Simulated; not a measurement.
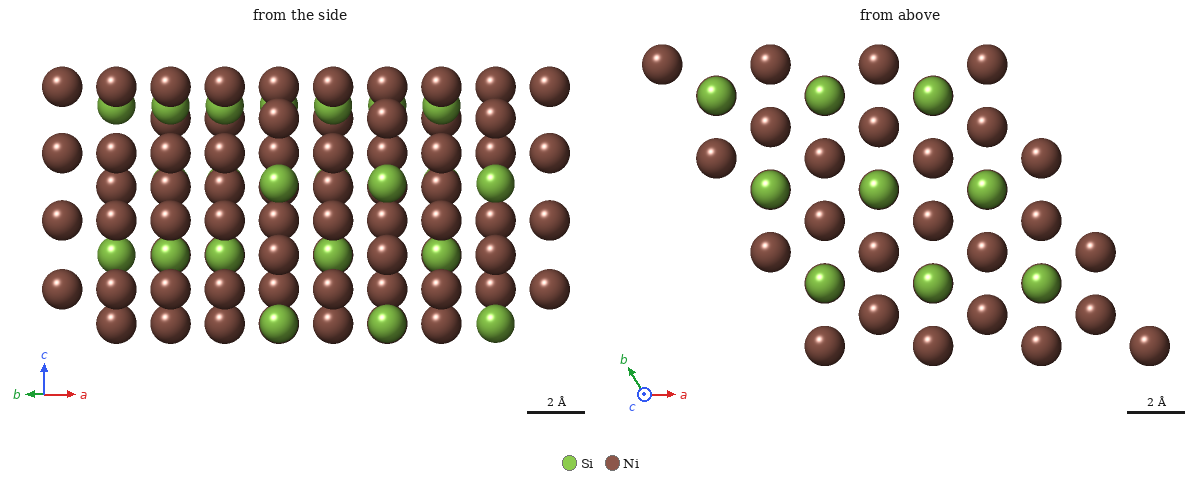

A spheres-only picture of a periodic slab, seen from the side and from above. The surface normal points up in side views; the vacuum is left out. 3×3 cells are drawn in the plane, with atoms at the edges repeated.

The cell holds 4 Si, 8 Ni. The slab was cut from bulk SiNi2 (P6_3/mmc).

Are the two faces alike, and what ends them?

Answer. The top face ends in Ni, the bottom face in Ni and Si. The faces differ, so the slab can carry a dipole.

What height do the atoms span?

Answer. About 8 Å from the lowest to the highest atom.

Which (hkl) is this?

Answer. (0 0 1).

Electronic-structure method: unnamed code, DFT PBEsol, scalar-relativistic, plane waves, PAW. Parameters: a kinetic-energy cutoff of 420 eV, a 9×9×1 grid in reciprocal space, Gaussian smearing of 0.1 eV, no spin polarisation (a spin-restricted run, not always the ground state).

Give the work function of each face.

Answer. 4.56 eV at the top and 4.61 eV at the bottom.

The structure comes from a structure based on an entry of the Crystallography Open Database, from which, or from its relaxed cell, a slab was cut. The atoms were relaxed in a fixed cell with DFT PBEsol, scalar-relativistic, plane waves, PAW, but for six held in place.

Some atoms or directions were held in place while the rest relaxed, and force components of up to 1.2 eV/Å remain.

Run time: a run of the PBEsol relaxation behind this (12 atoms in its input) took 76 s (wall time) on 4 threads of Intel Xeon Platinum 8488C (Sapphire Rapids), with a peak memory of 1.1 GiB. The command was `dft run input.yaml --threads 4 --pin off --max-ram 10240MiB --backend cpu --events-out ev --progress --plain --runs-dir out`. The host was shared with other jobs. The program was a development build.
